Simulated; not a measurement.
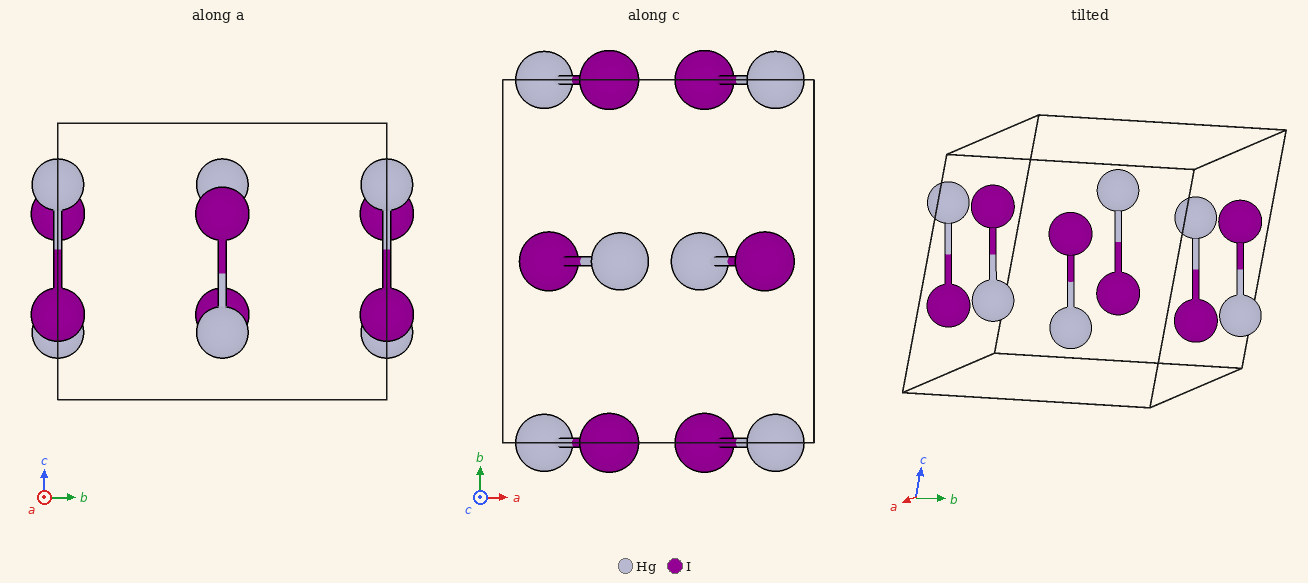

An orthographic ball-and-stick view of the structure, along the a axis, along the c axis and slightly off an axis. The outline marks the conventional unit cell.

Chemical formula HgI. The symmetry is that of Cm (No. 8), on a base-centred monoclinic lattice. Content of the cell: 4 Hg, 4 I (Z = 4). Numbers of contacts at bonding distance: Hg 2 and I 1.

Its origin is a structure as deposited in the Crystallography Open Database. The cell was then strained or its atoms displaced on purpose. It was set up as input for a calculation with the program.

The PBEsol single point behind this (4 atoms in its input) was stopped at its time limit after 1.9 min of wall time on one thread (processor not recorded). The program was a development build.
